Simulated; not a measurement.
Run report: Ni12N, geometry relaxation (part 1 of 3)

- system: Ni12N (slab, 13 atoms in the cell)
- method: DFT PBE, scalar-relativistic, plane waves, PAW, PAW set soft_1, spin-polarised

The structure derives from an entry of the Crystallography Open Database. The input holds or restrains some coordinates. Forces given for the steps count only the free coordinates. Figures and captions count atoms from 1; the log counts them from 0 in places.

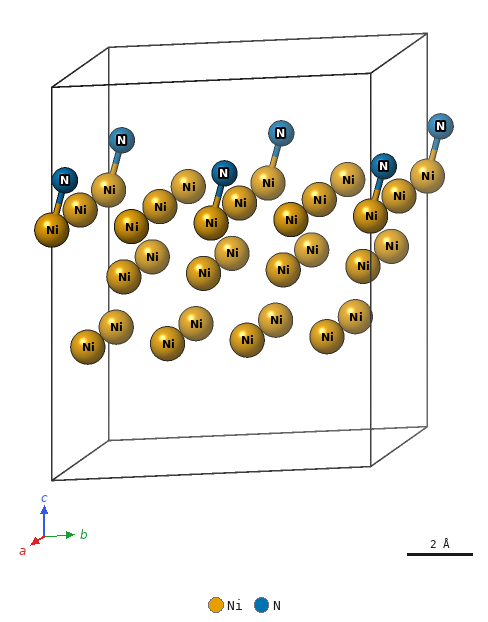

Figure 1. The structure as given in the input (ball-and-stick view of the 1 × 2 repeat of the cell, with the vacuum cut short, seen slightly off an axis). An atom can appear more than once, as a periodic image.

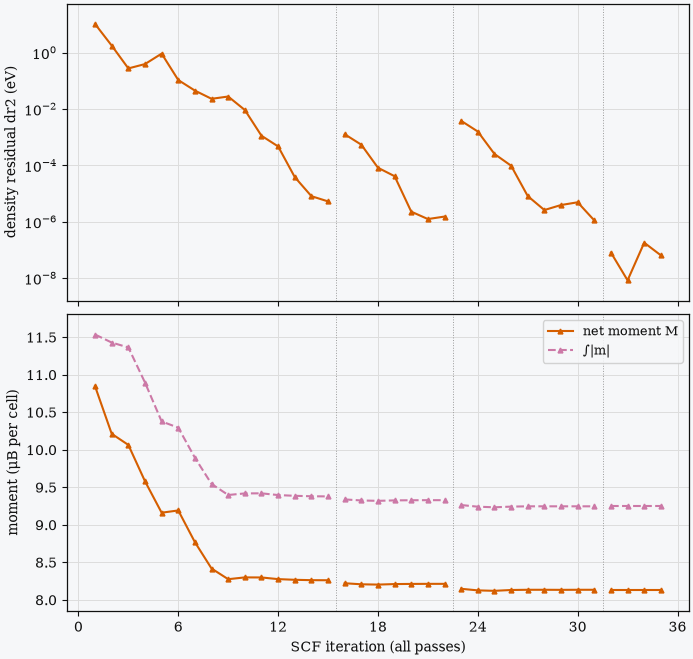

Figure 2. Convergence of the self-consistent field: density residual dr2 and magnetic moment against the SCF iteration. The dotted lines part the SCF passes of the relaxation: geometry steps, rejected trials and re-solves on a re-selected basis. The passes take 15, 7, 9 and 4 iterations. The net moment goes from 10.8 to 8.1 μB per cell.

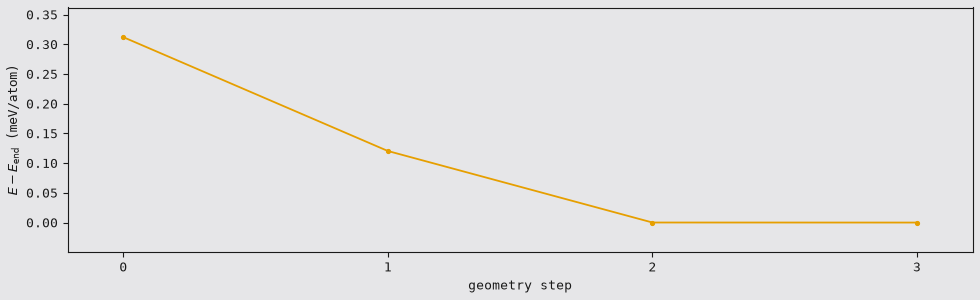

Figure 3. Progress of the restrained relaxation, step by step (the first geometry is step 0 here and step 1 in the log).

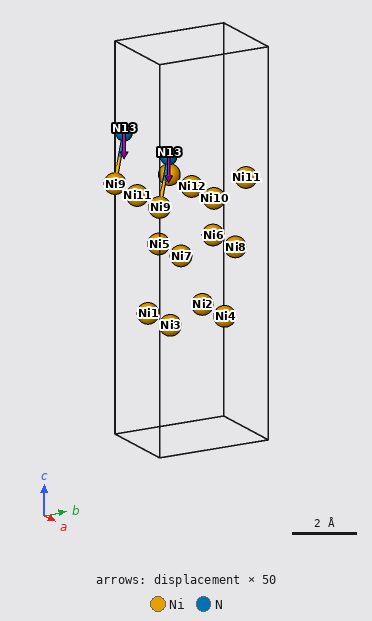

Figure 4. The starting structure with the displacements as pink arrows, magnified 50 times (ball-and-stick view of the cell of the calculation, with the vacuum cut short, seen slightly off an axis). After 3 geometry steps the energy has fallen by 0.3 meV per atom. The largest force component goes from 0.48 to 0.014 eV/Å. N13 moves most: 0.017 Å. Ni stays in place. The lattice vectors keep their values. Among the contacts that change: Ni9–N13 1.624 → 1.608 Å. (Atoms are counted from 1 in the order of the input.)

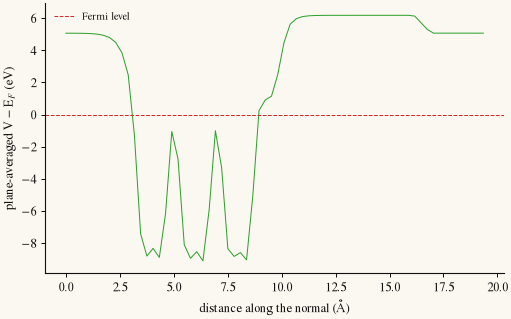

Figure 5. Plane average of the electrostatic potential energy of an electron across the cell, from the Fermi level. The vacuum level lies 6.18 eV above the Fermi level on the upper side and 5.07 eV on the lower.

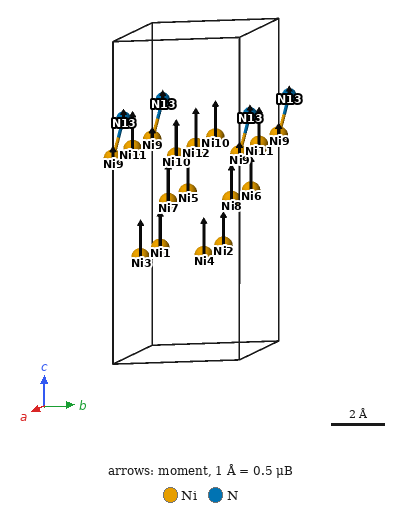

Figure 6. Magnetic moments of the sites as black arrows (ball-and-stick view of the cell of the calculation, with the vacuum cut short, seen slightly off an axis; atoms are numbered from 1 in the order of the input); small moments hardly show. The run is collinear, so the axis drawn is arbitrary. Site moments: Ni7, Ni12 (0.77 μB); Ni11 (0.75 μB); Ni1, Ni3, Ni4 (0.74 μB); Ni10 (0.73 μB); Ni5 (0.72 μB); Ni8 (0.71 μB); Ni6 (0.69 μB), among others. They are counted near the atoms and needn't add up to the moment of the cell.

The input that produced these results follows, with the program's output.

## The input
```yaml
crystal:
  lattice:
    - [4.9764658027, 0.0, 0.0]
    - [-2.4882329014, 4.3097458062, 0.0]
    - [0.0, 0.0, 19.4896931242]
  atoms:
    - { symbol: Ni, position: [0.3333333333, 0.1666666667, 0.2052366846], spin: 0.83 }
    - { symbol: Ni, position: [0.3333333333, 0.6666666667, 0.2052366846], spin: 0.83 }
    - { symbol: Ni, position: [0.8333333333, 0.1666666667, 0.2052366846], spin: 0.83 }
    - { symbol: Ni, position: [0.8333333333, 0.6666666667, 0.2052366846], spin: 0.83 }
    - { symbol: Ni, position: [0.1666666667, 0.3333333333, 0.3075879373], spin: 0.89 }
    - { symbol: Ni, position: [0.1666666667, 0.8333333333, 0.3075879373], spin: 0.89 }
    - { symbol: Ni, position: [0.6666666667, 0.3333333333, 0.3075879373], spin: 0.89 }
    - { symbol: Ni, position: [0.6666666667, 0.8333333333, 0.3075879373], spin: 0.89 }
    - { symbol: Ni, position: [0.0, 0.0, 0.4099445319], spin: 0.83 }
    - { symbol: Ni, position: [0.0, 0.5, 0.4099445319], spin: 0.83 }
    - { symbol: Ni, position: [0.5, 0.0, 0.4099445319], spin: 0.83 }
    - { symbol: Ni, position: [0.5, 0.5, 0.4099445319], spin: 0.83 }
    - { symbol: "N", position: [0.0, 0.0833333333, 0.4905176417], spin: 3.0 }
basis:
  ecutwfc: 420
kpoints:
  mp_grid: { grid: [6, 6, 1] }
hamiltonian:
  xc: pbe
  pseudopotentials: { kind: paw, paw: { folder: soft_1 } }
scf:
  occupations: { method: gaussian, width: 0.1 }
output:
  forces: true
  eigenvalues: true
  populations: true
magnetization:
  spin_polarized: true
relax:
  adjacent_minimum: "off"
  f_tol: 0.025
  max_steps: 16
  constraints:
    - { sites: [0, 1, 2, 3, 4, 5, 6, 7, 8, 9, 10, 11] }
    - { sites: [12], fix: xy }
efield:
  axis: 3
  dipole_correction: true
  ramp_width: 0.04
```

Launch command:
```bash
dft run input.yaml --threads 8 --pin off --max-ram 22528MiB --backend cpu --events-out ev --progress --plain --runs-dir out
```

## Log
```
Engine: dft, aarch64-unknown-linux-gnu
Pseudopotentials: kind: paw
Pseudopotential: Ni, paw, valence charge 18, recommended cutoff 420 eV (normal), [file]
Pseudopotential: N, paw, valence charge 5, recommended cutoff 420 eV (normal), [file]
Functional definition: PBE
  parameter kappa = 0.804
  parameter beta = 0.06672455060314922
  exchange = pbe_x(kappa = kappa, mu = beta*pi^2/3)
  correlation = pbe_c(beta = beta)
Crystal: 13 atoms, lattice volume = 418.001 Å³
Basis set: ecut = 420 eV, 8195 PW (Γ), exchange–correlation on 72×72×270 points (8 copies of the dense FFT grid, shifted against one another)
Bands: 141, of which v1, the nominal top of the filled ones, is band 111 counted from 1 (110 counted from 0)
Symmetry: 1 space group operations
k-points: 20 of 36 (time reversal used)
Non-local potential: Ni, projectors of the file, l = 0: 3, l = 1: 2, l = 2: 3, l = 3: 1
Non-local potential: N, projectors of the file, l = 0: 2, l = 1: 2, l = 2: 1
PAW form: soft (Blöchl's): semilocal exchange-correlation on the pseudo side does not see the compensation charge
PAW one-centre angular grid: Ni, 590 points (default); XC on 64 Gauss nodes
PAW one-centre angular grid: N, 110 points (default); XC on 64 Gauss nodes
Initial density: superposition of atomic densities (neutral atoms: chi_scale 0, normalization atom)
Starting moments: Σ|m| = 13.2 μB on 13 of 13 sites
Initial wavefunctions: pseudopotential atomic-orbital guess
Functional: x = pbe(κ = 0.804, μ = 0.2195149727645171), c = pbe(β = 0.06672455060314922)
SCF iter   1: F=—  HF=-70441.033002 eV  |F-HF|=—  |Δ(HF+E_count)|=         —  Δρ=3.17e-2 (↑2.34e-2 ↓3.17e-2)  dr2=1.03e1  dr2_m=1.54e0  M=10.846 μB ∫|m|=11.536 μB  β_m=1.00  ethr=3.10e-3  p=-0.000 e·Å  D=-4.87e-6 V/Å  ΔV_dip=0.00 eV  dr2_dipole=4.90e-2  V_vac-E_F(+/−)=7.14/7.14 eV  ⟨swp⟩=8.7  Hψ=27979  notcnv=0  defer=281
Mixer restart at iter 1: flushing history
efield: sawtooth ramp at fractional position 0.8279 (placed from the atoms, in the widest stretch of the axis that holds none; the zero of the levels goes with the place), width 0.0400; the density the first Hamiltonian is built on has a dipole p = -0.000 e·Å; the dipole correction subtracts the counter field D = -4.87e-6 V/Å, which shifts the + side's vacuum level by +0.00 eV against the − side's; the planar-averaged density in the ramp window peaks in size at 4.8e-6 e/Å³
preconditioner: auto → LDOS  [metal: Δε(μ)=0.003 eV  Ē_g=7.745 eV  σ=0.100 eV  W_gap=0.02  n_scr=92 (ndim 8)  ℏωp=20.3 eV  f_vac=0.597  D(μ)=23.46/eV (n_scr^D=240)]
spin=Collinear: LDOS preconditioning applied to the charge; magnetization (m = ρ↑ − ρ↓) channel mixes plain (no charge-response kernel on spin).
SCF iter   2: F=—  HF=-70444.259386 eV  |F-HF|=—  |Δ(HF+E_count)|=    3.23e0  Δρ=1.34e-2 (↑1.14e-2 ↓1.34e-2)  dr2=1.77e0  dr2_m=1.72e-1  M=10.213 μB ∫|m|=11.429 μB  β_m=0.36  ethr=3.10e-3  p=-0.015 e·Å  D=-6.42e-3 V/Å  ΔV_dip=0.13 eV  dr2_dipole=2.98e-3  V_vac-E_F(+/−)=6.49/6.36 eV  ⟨swp⟩=2.2  Hψ=9177  notcnv=0  defer=710
density mixer auto → msr1: a metal under ldos (density of states about μ 3.28 of a free-electron gas's, 92 screened modes)
SCF iter   3: F=—  HF=-70449.318018 eV  |F-HF|=—  |Δ(HF+E_count)|=    5.06e0  Δρ=6.38e-3 (↑5.12e-3 ↓6.38e-3)  dr2=2.74e-1  dr2_m=4.78e-2  M=10.065 μB ∫|m|=11.364 μB  β_m=0.44  ethr=8.01e-4  p=-0.052 e·Å  D=-2.26e-2 V/Å  ΔV_dip=0.44 eV  dr2_dipole=5.05e-4  V_vac-E_F(+/−)=6.17/5.73 eV  ⟨swp⟩=3.0  Hψ=9124  notcnv=0  defer=723
SCF iter   4: F=—  HF=-70452.258377 eV  |F-HF|=—  |Δ(HF+E_count)|=         —  Δρ=1.12e-2 (↑1.10e-2 ↓1.12e-2)  dr2=3.91e-1  dr2_m=4.14e-1  M=9.581 μB ∫|m|=10.896 μB  β_m=1.00  ethr=1.24e-4  p=-0.084 e·Å  D=-3.66e-2 V/Å  ΔV_dip=0.71 eV  dr2_dipole=1.07e-2  V_vac-E_F(+/−)=5.69/4.98 eV  ⟨swp⟩=2.2  Hψ=9245  notcnv=0  defer=726  κ⁻¹=5.5e-2(r=2)
SCF iter   5: F=—  HF=-70453.174792 eV  |F-HF|=—  |Δ(HF+E_count)|=   9.16e-1  Δρ=7.02e-3 (↑6.62e-3 ↓7.02e-3)  dr2=9.18e-1  dr2_m=1.11e-1  M=9.162 μB ∫|m|=10.378 μB  β_m=0.44  ethr=2.26e-5  p=-0.084 e·Å  D=-3.64e-2 V/Å  ΔV_dip=0.71 eV  dr2_dipole=1.33e-1  V_vac-E_F(+/−)=5.53/4.82 eV  ⟨swp⟩=3.0  Hψ=13104  notcnv=0  defer=726
SCF iter   6: F=—  HF=-70452.865427 eV  |F-HF|=—  |Δ(HF+E_count)|=   3.09e-1  Δρ=4.07e-3 (↑3.10e-3 ↓4.07e-3)  dr2=1.06e-1  dr2_m=4.08e-2  M=9.192 μB ∫|m|=10.295 μB  β_m=0.67  ethr=2.26e-5  p=-0.083 e·Å  D=-3.60e-2 V/Å  ΔV_dip=0.70 eV  dr2_dipole=2.67e-2  V_vac-E_F(+/−)=5.84/5.14 eV  ⟨swp⟩=2.1  Hψ=11408  notcnv=0  defer=755
SCF iter   7: F=—  HF=-70453.234249 eV  |F-HF|=—  |Δ(HF+E_count)|=   3.69e-1  Δρ=4.77e-3 (↑2.38e-3 ↓4.77e-3)  dr2=4.48e-2  dr2_m=4.29e-2  M=8.769 μB ∫|m|=9.894 μB  β_m=0.84  ethr=2.26e-5  p=-0.110 e·Å  D=-4.76e-2 V/Å  ΔV_dip=0.93 eV  dr2_dipole=1.01e-2  V_vac-E_F(+/−)=6.06/5.13 eV  ⟨swp⟩=2.0  Hψ=8571  notcnv=0  defer=753
SCF iter   8: F=—  HF=-70453.280054 eV  |F-HF|=—  |Δ(HF+E_count)|=   4.58e-2  Δρ=2.68e-3 (↑2.68e-3 ↓1.27e-3)  dr2=2.29e-2  dr2_m=6.89e-3  M=8.418 μB ∫|m|=9.545 μB  β_m=0.90  ethr=2.03e-5  p=-0.142 e·Å  D=-6.14e-2 V/Å  ΔV_dip=1.20 eV  dr2_dipole=1.94e-4  V_vac-E_F(+/−)=6.26/5.06 eV  ⟨swp⟩=2.2  Hψ=10335  notcnv=0  defer=755
SCF iter   9: F=—  HF=-70453.285160 eV  |F-HF|=—  |Δ(HF+E_count)|=   5.11e-3  Δρ=2.64e-3 (↑1.06e-3 ↓2.64e-3)  dr2=2.76e-2  dr2_m=4.01e-3  M=8.276 μB ∫|m|=9.398 μB  β_m=0.84  ethr=1.04e-5  p=-0.137 e·Å  D=-5.91e-2 V/Å  ΔV_dip=1.15 eV  dr2_dipole=1.55e-6  V_vac-E_F(+/−)=6.24/5.09 eV  ⟨swp⟩=2.4  Hψ=10831  notcnv=0  defer=756
SCF iter  10: F=—  HF=-70453.280885 eV  |F-HF|=—  |Δ(HF+E_count)|=   4.27e-3  Δρ=1.18e-3 (↑7.17e-4 ↓1.18e-3)  dr2=9.18e-3  dr2_m=3.76e-4  M=8.300 μB ∫|m|=9.419 μB  β_m=0.72  ethr=1.04e-5  p=-0.136 e·Å  D=-5.90e-2 V/Å  ΔV_dip=1.15 eV  dr2_dipole=4.48e-6  V_vac-E_F(+/−)=6.23/5.08 eV  ⟨swp⟩=2.3  Hψ=9720  notcnv=0  defer=755
SCF iter  11: F=—  HF=-70453.278801 eV  |F-HF|=—  |Δ(HF+E_count)|=   2.08e-3  Δρ=4.21e-4 (↑3.54e-4 ↓4.21e-4)  dr2=1.12e-3  dr2_m=2.58e-4  M=8.299 μB ∫|m|=9.420 μB  β_m=0.66  ethr=4.15e-6  p=-0.136 e·Å  D=-5.88e-2 V/Å  ΔV_dip=1.15 eV  dr2_dipole=4.97e-6  V_vac-E_F(+/−)=6.22/5.07 eV  ⟨swp⟩=2.0  Hψ=8261  notcnv=0  defer=755
SCF iter  12: F=—  HF=-70453.278679 eV  |F-HF|=—  |Δ(HF+E_count)|=   1.22e-4  Δρ=3.70e-4 (↑2.10e-4 ↓3.70e-4)  dr2=4.68e-4  dr2_m=1.79e-4  M=8.277 μB ∫|m|=9.397 μB  β_m=0.59  ethr=5.06e-7  p=-0.136 e·Å  D=-5.88e-2 V/Å  ΔV_dip=1.15 eV  dr2_dipole=6.42e-7  V_vac-E_F(+/−)=6.21/5.07 eV  ⟨swp⟩=3.0  Hψ=11722  notcnv=0  defer=755
SCF iter  13: F=—  HF=-70453.278554 eV  |F-HF|=—  |Δ(HF+E_count)|=   1.25e-4  Δρ=1.26e-4 (↑7.78e-5 ↓1.26e-4)  dr2=3.82e-5  dr2_m=2.79e-5  M=8.268 μB ∫|m|=9.387 μB  β_m=0.72  ethr=2.12e-7  p=-0.136 e·Å  D=-5.89e-2 V/Å  ΔV_dip=1.15 eV  dr2_dipole=3.57e-9  V_vac-E_F(+/−)=6.21/5.07 eV  ⟨swp⟩=2.1  Hψ=9110  notcnv=0  defer=755
SCF iter  14: F=—  HF=-70453.278567 eV  |F-HF|=—  |Δ(HF+E_count)|=   1.26e-5  Δρ=5.11e-5 (↑3.20e-5 ↓5.11e-5)  dr2=8.04e-6  dr2_m=5.07e-6  M=8.263 μB ∫|m|=9.381 μB  β_m=0.82  ethr=1.73e-8  p=-0.136 e·Å  D=-5.88e-2 V/Å  ΔV_dip=1.15 eV  dr2_dipole=2.36e-7  V_vac-E_F(+/−)=6.21/5.07 eV  ⟨swp⟩=2.9  Hψ=9605  notcnv=0  defer=755
SCF iter  15: F=-70453.278568 eV  HF=-70453.278572 eV  |F-HF|=4.18e-6  |Δ(HF+E_count)|=   5.19e-6  Δρ=2.87e-5 (↑1.60e-5 ↓2.87e-5)  dr2=5.25e-6  dr2_m=5.95e-7  M=8.262 μB ∫|m|=9.379 μB  ethr=3.64e-9  p=-0.136 e·Å  D=-5.87e-2 V/Å  ΔV_dip=1.14 eV  dr2_dipole=3.59e-8  V_vac-E_F(+/−)=6.21/5.07 eV  ⟨swp⟩=15.1  Hψ=33197  notcnv=0
SCF 1 converged in 15 iterations: F = -70453.278568 eV  dr2 = 5.25e-6
  greatest PAW one-centre occupation: 1.001 electrons in one spin orbital (limit 2), on the Ni atom at site 11 (counted from 0), in its partial waves of l = 1
relax step   1: F+E_penalty+E_count = -70453.27856769 eV  Δ(F+E_penalty+E_count) = +0.000e0 eV  max|allowed force component| = 4.799e-1 eV/Å  Δτ_max = 0.0000 Å  (15 SCF iters, dr2 threshold 1.56e-5 eV, accepted)
Initial density: handed on by an earlier stage of this run
Starting moments: Σ|m| = 13.2 μB on 13 of 13 sites; this step starts from the density that it was given
Initial wavefunctions: those handed on with the density
iter 1 solved again at ethr=5.90e-7 eV; its pass at ethr=3.10e-3 eV (dr2=1.30e-3 eV) is discarded
```

Timing: the PBE relaxation behind this (13 atoms in its input) took 5.9 min of wall time on 8 threads of Arm Neoverse N1, with a peak memory of 3.3 GiB. The host was shared, so the time is rough. The program was a development build.
